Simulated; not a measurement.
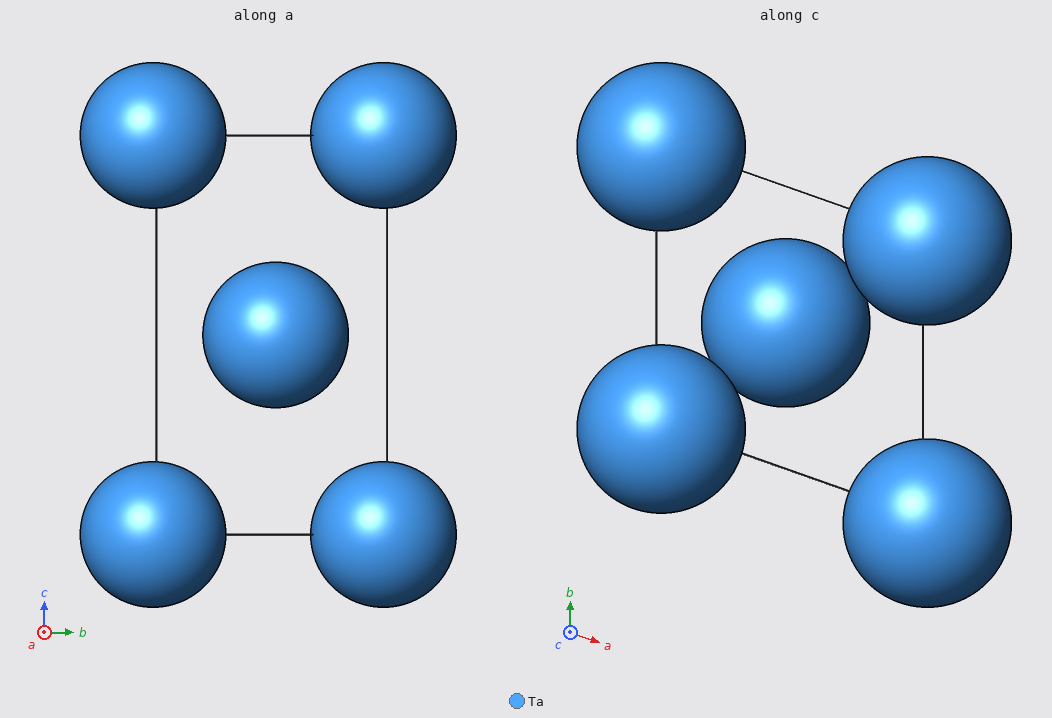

The figure gives a spheres-only picture of the atoms, viewed along the a axis and along the c axis. One simulation cell is framed, with atoms on its boundary repeated.

The input file of the run:
```yaml
crystal:
  lattice:
    - [-1.65128, 1.65128, 1.65128]
    - [1.65128, -1.65128, 1.65128]
    - [3.30256, 3.30256, 0.0]
  atoms:
    - { symbol: Ta, position: [0.0160581514, -0.0160581514, 0.0] }
    - { symbol: Ta, position: [0.4839418486, 0.5160581514, 0.5] }
basis:
  ecutwfc: 420
kpoints:
  mp_grid: { grid: [18, 18, 10] }
hamiltonian:
  xc: pbesol
scf:
  occupations: { method: gaussian, width: 0.15 }
output:
  forces: true
  stress: true
  eigenvalues: true
```
Run as:
```sh
dft run input.yaml --threads 2 --pin off --max-ram 5120MiB --backend cpu --events-out ev --progress --plain --runs-dir out
```

Computational set-up: unnamed code, DFT PBEsol, scalar-relativistic, plane waves, PAW, a plane-wave cutoff of 420 eV, 18×18×10 k-mesh, Gaussian smearing of 0.15 eV, no spin polarisation.

Metal or not?

No gap: in this calculation bands cross the Fermi level.

Which way would the volume go on relaxing?

The computed pressure is -3.6 GPa (stretched: it would shrink).

The structure was taken from a structure as deposited in the Crystallography Open Database. The cell was then strained or its atoms displaced on purpose. It was run through an electronic-structure code as a DFT input.

Time and hardware: the PBEsol single point behind this (2 atoms in its input) took 8.4 s (wall time) on 2 threads of Intel Xeon Platinum 8259CL (Skylake/Cascade Lake), with a peak memory of 0.57 GiB. The host was shared, so the time is rough. The program was a development build.
